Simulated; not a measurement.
Band-structure calculation, with input and output: FeGe (part 2 of 2)

The same run, continued: FeGe (P6/mmm, 12 atoms in the cell); DFT r2SCAN, scalar-relativistic, plane waves, PAW, spin-polarised; cutoff 500 eV, 10×10×6 k-mesh, Gaussian smearing of 0.05 eV, collinear spins. The structure derives from a Materials Project entry.

Geometry of the input (Å; fractional positions):
```
4.9861  0.0000  0.0000
-2.4930  4.3181  0.0000
0.0000  0.0000  8.1755
Fe 0.5000  0.0000  0.0000
Fe 0.5000  0.5000  0.0000
Fe -0.0000  0.5000  0.0000
Ge 0.0000  0.0000  0.0000
Ge 0.3333  0.6667  0.2500
Ge 0.6667  0.3333  0.2500
Fe 0.5000  0.0000  0.5000
Fe 0.5000  0.5000  0.5000
Fe -0.0000  0.5000  0.5000
Ge 0.0000  0.0000  0.5000
Ge 0.3333  0.6667  0.7500
Ge 0.6667  0.3333  0.7500
```

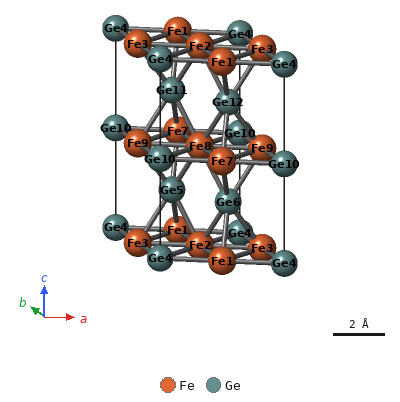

The input geometry (ball-and-stick view of the cell of the calculation, seen slightly off an axis; atoms are numbered from 1 in the order of the input).

## Output, continued
```
  k-point 0 ↑: bands = ["-77.7730", "-77.7300", "-77.7300", "-74.2273", "-74.1768", "-74.1768", "-42.6599", "-42.5388", "-42.5388", "-42.4954", "-42.4551", "-42.4551", "-42.3752", "-42.3286", "-42.3286", "-39.1132", "-39.0603", "-39.0603", "-39.0475", "-38.9989", "-38.9989", "-38.8768", "-38.7279", "-38.7279", "-11.1221", "-11.0934", "-11.0544", "-11.0544", "-11.0198", "-11.0198", "-10.9482", "-10.9482", "-10.9460", "-10.9460", "-10.9293", "-10.9293", "-10.9060", "-10.9060", "-10.9018", "-10.9018", "-10.9003", "-10.9003", "-10.8827", "-10.8827", "-10.8809", "-10.8809", "-10.8748", "-10.8641", "-10.8521", "-10.8521", "-10.8494", "-10.8494", "-10.8166", "-10.8153", "1.3707", "3.2043", "3.7897", "5.6231", "6.7618", "7.6269", "8.0527", "9.4501", "9.4501", "9.6269", "9.8847", "10.3622", "10.3622", "10.4322", "10.4322", "10.9593", "11.1932", "11.1932", "11.7596", "11.7596", "11.8615", "11.8973", "11.8973", "12.0170", "12.1005", "12.1005", "12.1190", "12.1730", "12.1730", "12.3755", "12.3755", "12.8421", "12.8421", "13.1599", "13.1599", "13.7453", "14.1311", "14.2812", "15.2344", "15.6114", "15.6670", "15.6670", "15.9186", "15.9186", "16.3503", "16.3503", "16.5204", "16.6976", "17.3275", "18.0058", "18.0058", "18.1742", "18.9275", "18.9275", "20.0110", "20.0110", "20.0201", "21.3415", "21.6929", "21.6929", "23.8184", "24.6402", "24.9474", "24.9474", "25.2071", "25.2071", "26.8468", "27.5398", "27.5398", "27.6751", "27.6751", "27.6763", "27.6763", "27.7802", "30.3931", "30.5864", "30.5864", "30.8759", "31.0353", "31.5687", "31.5687", "31.9064", "32.5203", "32.5203", "32.6601", "33.0819", "33.2526", "33.2526", "33.4208", "33.4208", "33.7052"]
  k-point 1 ↑: bands = ["-77.7730", "-77.7300", "-77.7300", "-74.2273", "-74.1768", "-74.1768", "-42.6599", "-42.5388", "-42.5388", "-42.4954", "-42.4550", "-42.4550", "-42.3752", "-42.3286", "-42.3286", "-39.1132", "-39.0603", "-39.0603", "-39.0475", "-38.9989", "-38.9989", "-38.8768", "-38.7279", "-38.7279", "-11.1220", "-11.0934", "-11.0543", "-11.0543", "-11.0198", "-11.0198", "-10.9480", "-10.9480", "-10.9462", "-10.9462", "-10.9291", "-10.9291", "-10.9063", "-10.9063", "-10.9017", "-10.9017", "-10.9004", "-10.9004", "-10.8829", "-10.8829", "-10.8807", "-10.8807", "-10.8741", "-10.8648", "-10.8519", "-10.8519", "-10.8495", "-10.8495", "-10.8166", "-10.8154", "1.4329", "2.8413", "4.1808", "5.5846", "6.7856", "7.5681", "8.0773", "9.5062", "9.5062", "9.7232", "9.7300", "10.3502", "10.3502", "10.4318", "10.4318", "10.8369", "11.2537", "11.2537", "11.3168", "11.3168", "11.8673", "12.0211", "12.0660", "12.0660", "12.1191", "12.1661", "12.1661", "12.2202", "12.2202", "12.2308", "12.2308", "12.9507", "12.9507", "13.3618", "13.3618", "13.7453", "14.0112", "14.5330", "15.4558", "15.6113", "15.6574", "15.6574", "15.9186", "15.9186", "16.2750", "16.2750", "16.5204", "16.5964", "17.2374", "18.0231", "18.0231", "18.4383", "18.8974", "18.8974", "19.3315", "19.9950", "19.9950", "21.4426", "21.4426", "22.1347", "23.5543", "24.2081", "25.2092", "25.2092", "25.4742", "25.4742", "26.8044", "26.8044", "27.2987", "27.8642", "27.9060", "27.9060", "28.5948", "28.5948", "30.0670", "30.4241", "30.4241", "30.4719", "30.8461", "31.5447", "31.5447", "31.8347", "32.1333", "32.1333", "32.2626", "32.2626", "32.5007", "32.9661", "32.9661", "33.2741", "34.1343"]
  k-point 2 ↑: bands = ["-77.7730", "-77.7300", "-77.7300", "-74.2273", "-74.1768", "-74.1768", "-42.6599", "-42.5388", "-42.5388", "-42.4954", "-42.4550", "-42.4550", "-42.3752", "-42.3286", "-42.3286", "-39.1132", "-39.0603", "-39.0603", "-39.0475", "-38.9989", "-38.9989", "-38.8768", "-38.7278", "-38.7278", "-11.1220", "-11.0935", "-11.0543", "-11.0543", "-11.0198", "-11.0198", "-10.9476", "-10.9476", "-10.9466", "-10.9466", "-10.9286", "-10.9286", "-10.9068", "-10.9068", "-10.9015", "-10.9015", "-10.9007", "-10.9007", "-10.8832", "-10.8832", "-10.8803", "-10.8803", "-10.8722", "-10.8667", "-10.8514", "-10.8514", "-10.8500", "-10.8500", "-10.8164", "-10.8156", "1.6153", "2.3581", "4.7260", "5.4495", "6.8432", "7.4474", "8.1533", "9.3554", "9.6506", "9.6506", "9.9614", "10.3282", "10.3282", "10.4293", "10.4293", "10.7159", "10.8538", "10.8538", "11.4161", "11.4161", "11.5571", "11.9465", "11.9465", "12.0739", "12.0739", "12.1191", "12.1788", "12.1788", "12.2285", "12.3455", "12.3455", "13.0928", "13.0928", "13.7453", "13.7980", "13.7980", "13.9355", "14.9704", "15.6112", "15.6182", "15.6182", "15.9187", "15.9187", "15.9738", "16.1007", "16.1007", "16.1881", "16.5204", "17.1772", "18.0626", "18.0626", "18.3961", "18.8320", "18.8320", "19.2023", "19.9532", "19.9532", "21.0696", "21.0696", "21.9576", "23.4157", "25.1783", "25.3028", "25.3028", "26.1153", "26.1153", "26.1802", "26.6743", "26.6743", "28.0489", "28.7181", "28.7181", "29.5669", "29.5669", "29.5815", "29.5815", "29.6727", "30.6931", "30.7369", "31.3615", "31.3615", "31.4725", "31.4725", "31.4946", "31.4946", "31.6342", "31.6342", "31.8409", "32.3402", "33.5927", "33.9618"]
  k-point 55 ↓: bands = ["-77.7543", "-77.7488", "-77.7301", "-74.2053", "-74.1988", "-74.1768", "-42.5497", "-42.5227", "-42.4921", "-42.4778", "-42.4727", "-42.4551", "-42.4320", "-42.4099", "-42.3671", "-39.0308", "-39.0263", "-39.0201", "-39.0104", "-38.9989", "-38.9777", "-38.9140", "-38.8781", "-38.7608", "-11.1181", "-11.0897", "-11.0532", "-11.0528", "-11.0186", "-11.0182", "-10.9817", "-10.9816", "-10.9407", "-10.9400", "-10.9307", "-10.9289", "-10.9187", "-10.9167", "-10.8951", "-10.8947", "-10.8922", "-10.8915", "-10.8718", "-10.8716", "-10.8661", "-10.8661", "-10.8658", "-10.8658", "-10.8467", "-10.8467", "-10.8348", "-10.8341", "-10.8299", "-10.8293", "3.8214", "3.9256", "4.4192", "4.4990", "4.6574", "4.9966", "8.7094", "8.8328", "8.8720", "9.2162", "9.3139", "9.4682", "9.7816", "10.0238", "10.7218", "10.9328", "10.9464", "11.0884", "11.1040", "11.1399", "11.1862", "11.7082", "11.7507", "11.8065", "11.8632", "12.0998", "12.1023", "12.2018", "12.5260", "12.6684", "13.4047", "13.7422", "13.8273", "13.9770", "14.1711", "14.4241", "14.7001", "14.7968", "15.2673", "15.5166", "15.5311", "15.7169", "16.2108", "16.3414", "16.4736", "16.5157", "16.7744", "17.1616", "19.3964", "19.4558", "19.6070", "19.8521", "20.7519", "20.8670", "20.9561", "21.0616", "21.8159", "21.9757", "22.0435", "22.1588", "22.3864", "22.4515", "24.2260", "24.3434", "24.3555", "24.6103", "25.1004", "25.3965", "25.7778", "26.1029", "26.1391", "26.3901", "27.7309", "27.7744", "27.9156", "28.1821", "28.8006", "28.9608", "29.1139", "29.2200", "29.5167", "29.8028", "30.8077", "30.8288", "31.0029", "31.3387", "31.4617", "31.5984", "32.2104", "32.4631", "34.9260"]
--- Löwdin populations: 12 sites ---
  site symbol       q [e]    m [muB]
     0     Fe     15.4822     2.3623
     1     Fe     15.4822     2.3623
     2     Fe     15.4822     2.3623
     3     Ge     14.3554    -0.3442
     4     Ge     14.3536     0.0000
     5     Ge     14.3536     0.0000
     6     Fe     15.4822    -2.3623
     7     Fe     15.4822    -2.3623
     8     Fe     15.4822    -2.3623
     9     Ge     14.3554     0.3442
    10     Ge     14.3536     0.0000
    11     Ge     14.3536     0.0000
  spilling = 0.005451 (of n_electrons = 180.000000)
```

## File populations.tsv
```
# site	symbol	l	j	q_up	q_dn
# orbitals = lowdin
# n_electrons = 180.000000
# spilling = 0.005451
0	Fe	0_3S	-	0.986850	0.987502
0	Fe	0_4S	-	0.281148	0.279121
0	Fe	1_3P	-	2.997237	2.997009
0	Fe	2_3D	-	4.657016	2.296333
1	Fe	0_3S	-	0.986850	0.987502
1	Fe	0_4S	-	0.281148	0.279121
1	Fe	1_3P	-	2.997237	2.997009
1	Fe	2_3D	-	4.657016	2.296333
2	Fe	0_3S	-	0.986850	0.987502
2	Fe	0_4S	-	0.281148	0.279121
2	Fe	1_3P	-	2.997237	2.997009
2	Fe	2_3D	-	4.657016	2.296333
3	Ge	0_4S	-	0.795382	0.771197
3	Ge	1_4P	-	1.211052	1.580293
3	Ge	2_3D	-	4.999174	4.998344
4	Ge	0_4S	-	0.734198	0.734198
4	Ge	1_4P	-	1.443933	1.443933
4	Ge	2_3D	-	4.998690	4.998690
5	Ge	0_4S	-	0.734198	0.734198
5	Ge	1_4P	-	1.443933	1.443933
5	Ge	2_3D	-	4.998690	4.998690
6	Fe	0_3S	-	0.987502	0.986850
6	Fe	0_4S	-	0.279121	0.281148
6	Fe	1_3P	-	2.997009	2.997237
6	Fe	2_3D	-	2.296331	4.657017
7	Fe	0_3S	-	0.987502	0.986850
7	Fe	0_4S	-	0.279121	0.281148
7	Fe	1_3P	-	2.997009	2.997237
7	Fe	2_3D	-	2.296331	4.657017
8	Fe	0_3S	-	0.987502	0.986850
8	Fe	0_4S	-	0.279121	0.281148
8	Fe	1_3P	-	2.997009	2.997237
8	Fe	2_3D	-	2.296331	4.657017
9	Ge	0_4S	-	0.771197	0.795382
9	Ge	1_4P	-	1.580295	1.211052
9	Ge	2_3D	-	4.998344	4.999174
10	Ge	0_4S	-	0.734198	0.734198
10	Ge	1_4P	-	1.443933	1.443933
10	Ge	2_3D	-	4.998690	4.998690
11	Ge	0_4S	-	0.734198	0.734198
11	Ge	1_4P	-	1.443933	1.443933
11	Ge	2_3D	-	4.998690	4.998690
```

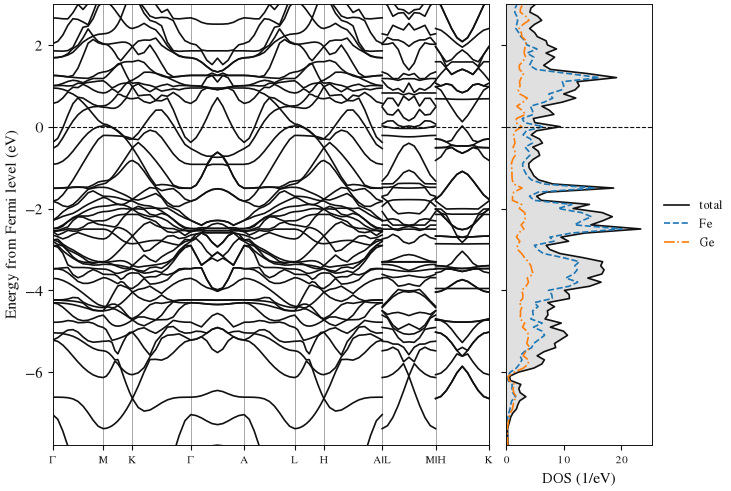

Band structure along Γ–M–K–Γ–A–L–H–A|L–M|H–K and density of states (projected on Löwdin-orthogonalised atomic shells), with energies from the Fermi level. Bands cross the Fermi level: a metal at this level of theory.

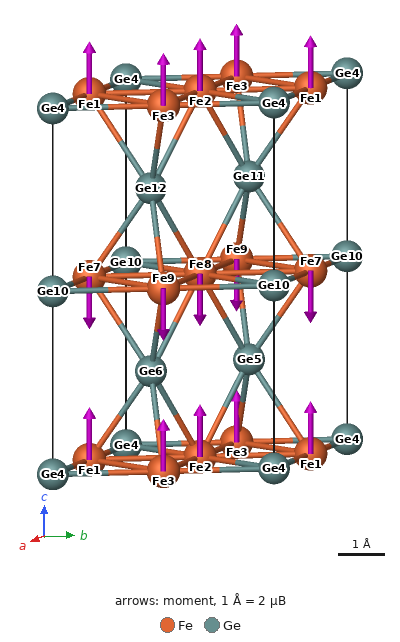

Magnetic moments of the sites as pink arrows (ball-and-stick view of the cell of the calculation, seen slightly off an axis; atoms are numbered from 1 in the order of the input); small moments hardly show. The run is collinear, so the axis drawn is arbitrary. Site moments: Fe7, Fe8, Fe9 (−2.35 μB); Fe1, Fe2, Fe3 (2.35 μB); Ge10 (0.14 μB); Ge4 (−0.14 μB). They are counted near the atoms and needn't add up to the moment of the cell.

## Results in brief

- outcome: converged
- space group (tolerance 0.01 Å): P6/mmm (191)
- electrons treated: 180
- free energy: −52732.6953 eV
- Fermi energy: 14.665 eV
- gap on the k-point mesh: none (metallic)
- net moment of the cell: 0.00 μB
- integrated absolute moment: 15.74 μB
- pressure: 0.00 GPa
- largest force (length of the vector): under 0.001 eV/Å
- hardware: 4 threads of Intel Xeon (Granite Rapids), 16 GiB of memory available, shared host
- wall time: 2 min (CPU time 7.9 min)
- peak memory: 4.1 GiB

The program warns: no lower state was ruled out.
